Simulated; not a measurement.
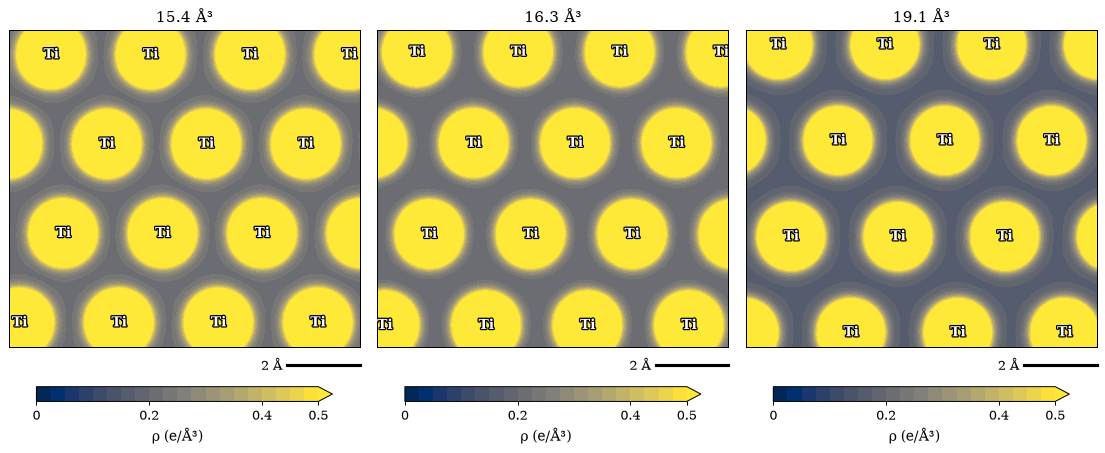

Ti. The valence pseudo-density of cells scaled evenly to different volumes (given per atom above each panel), on the (101̄) plane of each (indices in the axes of the cell below), at one length scale and on one colour scale.

Computed without spin polarisation; PAW files of the earlier set (soft_1).

The calculation used DFT PBE, scalar-relativistic, plane waves, PAW.

The density is the valence pseudo-density of a PAW calculation; it isn't the true density close to the nuclei.

The largest cell:

```
Ti
1.0
    -1.58704    1.58704    1.98586
     1.58704   -1.58704    1.98586
     1.58704    1.58704   -1.98586
Ti
1
Direct
  0.00000 0.00000 0.00000
```

| volume (Å³/atom) | Ti–Ti contact in the plane (Å) | ρ at its midpoint (e/Å³) | pressure (GPa) | 
| --- | --- | --- | --- |
| 15.41 | 2.747 | 0.220 | 15.7 | 
| 16.33 | 2.801 | 0.203 | 7.4 | 
| 17.25 | 2.852 | ? | ? | 
| 19.09 | 2.950 | 0.170 | −8.6 | 
| 20.01 | 2.997 | 0.161 | −11.8 | 

What values belong in the row with question marks?

Over the known rows ln ρ falls by 1.23 per Å of Ti–Ti distance (a least-squares line), which gives 0.192 e/Å³ at 2.852 Å; the calculation gives 0.191 e/Å³. For the pressure, a straight line in volume between the neighbouring rows gives 2.1 GPa; the calculation gives 0.8, lower because pressure rises ever faster on compression.

Timing: 5 timed runs behind this (PBE single point) took 26 to 31 s of wall time each (median 28 s), on one thread of Arm Neoverse N1. Launch command: `dft run input.yaml --threads 1 --pin off --max-ram 2048MiB --backend cpu --events-out ev --progress --plain --runs-dir out`. The hosts were shared, so the times are rough. The program was a development build.
